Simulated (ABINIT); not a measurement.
Run report: TiAl₃, geometry relaxation

System: TiAl₃ (I4/mmm, 4 atoms in the cell).
Method: Kohn-Sham DFT of a periodic cell, PBE with D3(BJ), JTH PAW PBE v2.0, no spin polarisation (ABINIT 10.8.3).

The structure derives from a Materials Project entry. The input holds or restrains some coordinates.

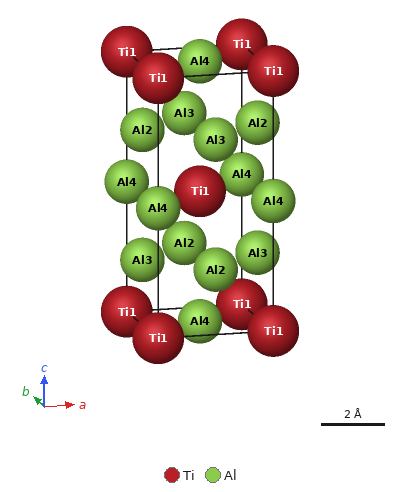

*The structure as given in the input (spheres-only view of the cell 2 times as large as that of the calculation, set on its symmetry axes, seen slightly off an axis; atoms are numbered from 1 in the order of the input). An atom can appear more than once, as a periodic image.*

### Input
```python
import json, os
import numpy as np
from ase.constraints import FixSymmetry
from ase.optimize import BFGS
from ase.filters import FrechetCellFilter
from ase.units import GPa
from ase.calculators.mixing import SumCalculator
from dftd3.ase import DFTD3
from ase.calculators.abinit import Abinit, AbinitProfile
from ase import Atoms

atoms = Atoms(['Ti', 'Al', 'Al', 'Al'],
              cell=[[-1.9111067713, 1.9111067713, 4.2806687947], [1.9111067713, -1.9111067713, 4.2806687947], [1.9111067713, 1.9111067713, -4.2806687947]],
              scaled_positions=[[0.0, 0.0, 0.0], [0.25, 0.75, 0.5], [0.75, 0.25, 0.5], [0.5, 0.5, 0.0]],
              pbc=True)

profile = AbinitProfile(command='abinit', pp_paths=[os.path.abspath('pseudos')])
params = dict(
    pps='pawxml', xc='PBE',
    chksymtnons=0,
    tolsym=1e-05,
    ecut=408.1708,
    pawecutdg=816.3416,
    pawxcdev=0,
    kptopt=1,
    ngkpt=[6, 6, 6],
    nshiftk=1,
    shiftk=[0.0, 0.0, 0.0],
    ixc=11,
    nband=15,
    occopt=3,
    tsmear=0.05,
    nstep=100,
    tolvrs=1e-09,
    prtwf=0,
    prtden=0,
    ecutsm=0.5,
)

atoms.calc = SumCalculator([Abinit(profile=profile, directory='run', **params), DFTD3(method='pbe', damping='d3bj')])
atoms.set_constraint(FixSymmetry(atoms, symprec=1e-4))
opt = BFGS(FrechetCellFilter(atoms), trajectory='opt.traj')
converged = opt.run(fmax=0.02, steps=30)
print('converged', converged)
print('cell (A)', np.round(atoms.cell[:], 5).tolist())
energy = atoms.get_potential_energy()
forces = atoms.get_forces()
stress = atoms.get_stress()
print(f'energy {energy:.6f} eV')
print('forces (eV/A)')
print(np.round(forces, 5))
print('stress (GPa, Voigt, tension positive)', np.round(stress / GPa, 4))
json.dump(dict(energy=energy, forces=forces.tolist(), stress=stress.tolist(), cell=atoms.cell.tolist(), frac=atoms.get_scaled_positions(wrap=False).tolist()), open('results.json', 'w'))
```

### File abinit.in
```
chksymtnons 0
ecut 408.1708 eV
ecutsm 0.5
ixc 11
kptopt 1
natom 4
nband 15
ngkpt
6 6 6
nshiftk 1
nsppol 1
nstep 100
occopt 3
pawecutdg 816.3416 eV
pawxcdev 0
prtden 0
prtwf 0
shiftk
0.0 0.0 0.0
tolsym 1e-05
tolvrs 1e-09
tsmear 0.05 eV
#Definition of the unit cell
acell
1.00000000000000 1.00000000000000 1.00000000000000 Angstrom
rprim
-1.89720776491505 1.89720776491505 4.25122094368595
1.89720776491505 -1.89720776491505 4.25122094368595
1.89720776491505 1.89720776491505 -4.25122094368595
chkprim 0 # Allow non-primitive cells
#Definition of the atom types
ntypat 2
znucl 13 22
#Enumerate different atomic species
typat
 2 1 1 1
pseudos "./pseudos/Al.GGA_PBE-JTH.xml,
./pseudos/Ti.GGA_PBE-JTH.xml"
#Definition of the atoms
xcart
0.00000000000000 0.00000000000000 0.00000000000000
3.58520307950065 -0.00000000000000 4.01682164199422
0.00000000000000 3.58520307950065 4.01682164199423
0.00000000000000 0.00000000000000 8.03364328398845
chkexit 1 # abinit.exit file in the running directory terminates after the current SCF
```

Run on 1 thread of Arm Neoverse V1, 24 GiB of memory available, shared host.

Command:
```bash
python run.py
```

### Output
```
Step          Energy          fmax
BFGS:    0    -1771.082165        0.232419
BFGS:    1    -1771.084241        0.205806
BFGS:    2    -1771.091884        0.005905
converged True
cell (A) [[-1.89721, 1.89721, 4.25122], [1.89721, -1.89721, 4.25122], [1.89721, 1.89721, -4.25122]]
energy -1771.091884 eV
forces (eV/A)
[[ 0.  0.  0.]
 [ 0. -0.  0.]
 [ 0.  0.  0.]
 [ 0.  0.  0.]]
stress (GPa, Voigt, tension positive) [-0.0618 -0.0618 -0.0107  0.      0.      0.    ]
```

### Trajectory as extended XYZ (Å, eV, eV/Å), 3 frames, from step=0 to step=2
```
4
Lattice="-1.9111 1.9111 4.2807 1.9111 -1.9111 4.2807 1.9111 1.9111 -4.2807" Properties=species:S:1:pos:R:3:forces:R:3 step=0 energy=-1771.08217
Ti    0.0000    0.0000    0.0000    0.0000   0.0000   0.0000
Al    1.9111    0.0000    2.1403    0.0000   0.0000   0.0000
Al    0.0000    1.9111    2.1403    0.0000   0.0000   0.0000
Al    0.0000    0.0000    4.2807    0.0000   0.0000   0.0000
4
Lattice="-1.9095 1.9095 4.2773 1.9095 -1.9095 4.2773 1.9095 1.9095 -4.2773" Properties=species:S:1:pos:R:3:forces:R:3 step=1 energy=-1771.08424
Ti    0.0000    0.0000    0.0000    0.0000   0.0000   0.0000
Al    1.9095    0.0000    2.1387    0.0000   0.0000   0.0000
Al    0.0000    1.9095    2.1387    0.0000   0.0000   0.0000
Al    0.0000    0.0000    4.2773    0.0000   0.0000   0.0000
4
Lattice="-1.8972 1.8972 4.2512 1.8972 -1.8972 4.2512 1.8972 1.8972 -4.2512" Properties=species:S:1:pos:R:3:forces:R:3 step=2 energy=-1771.09188
Ti    0.0000    0.0000    0.0000    0.0000   0.0000   0.0000
Al    1.8972    0.0000    2.1256    0.0000   0.0000   0.0000
Al    0.0000    1.8972    2.1256    0.0000   0.0000   0.0000
Al    0.0000    0.0000    4.2512    0.0000   0.0000   0.0000
```

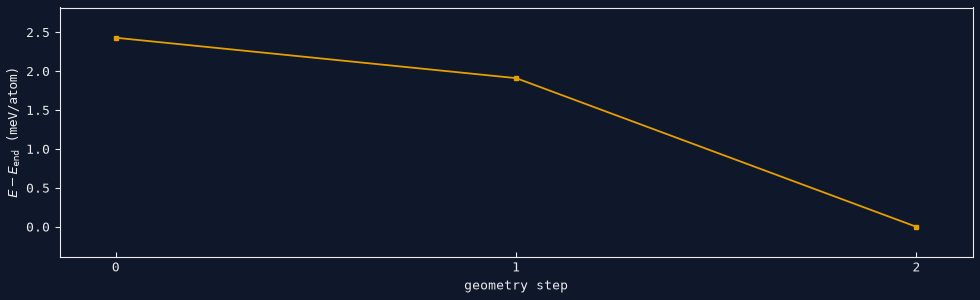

*Progress of the restrained relaxation, step by step (steps are counted from 0).*

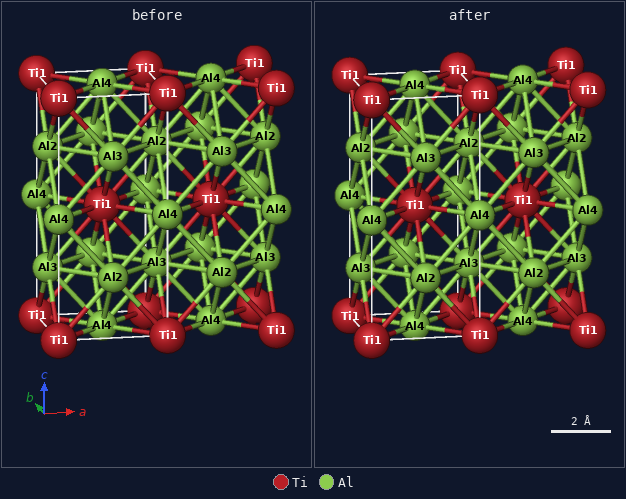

*Before (left) and after (right) the restrained relaxation, at one scale (ball-and-stick view of the cell 2 times as large as that of the calculation, set on its symmetry axes, repeated 2 × 1 × 1, seen slightly off an axis).*

The energy falls by 2.4 meV per atom in 2 geometry steps. All forces vanish by symmetry, so only the cell relaxes. The atoms keep their places relative to the cell (all moves are under 0.005 Å). The volume changes by −2.1 %, with a = b 3.822 → 3.794 Å (−0.7 %), c 8.561 → 8.502 Å (−0.7 %). Among the contacts that change: Ti1–Al2 2.869 → 2.849 Å, Al2–Al4 2.869 → 2.849 Å, Al2–Al3 2.703 → 2.683 Å, Ti1–Al4 2.703 → 2.683 Å. The space group stays I4/mmm (No. 139). (Atoms are counted from 1 in the order of the input.)

### Results in brief

| quantity | value |
| --- | --- |
| outcome | converged under the restraints of the input |
| space group (tolerance 0.01 Å) | I4/mmm (139) |
| electrons treated | 21 |
| free energy | −1771.0920 eV |
| dispersion energy | −1.7369 eV |
| gap on the k-point mesh | none (metallic) |
| pressure | 0.04 GPa |
| final volume | 61.21 Å³ |
| largest force (length of the vector) at the end, held atoms and coordinates included | under 0.001 eV/Å |
| final cell | a = 5.027 Å, b = 5.027 Å, c = 5.027 Å, α = 135.65°, β = 135.65°, γ = 64.51° |
| wall time | 96 s |
| peak memory | 0.12 GiB |
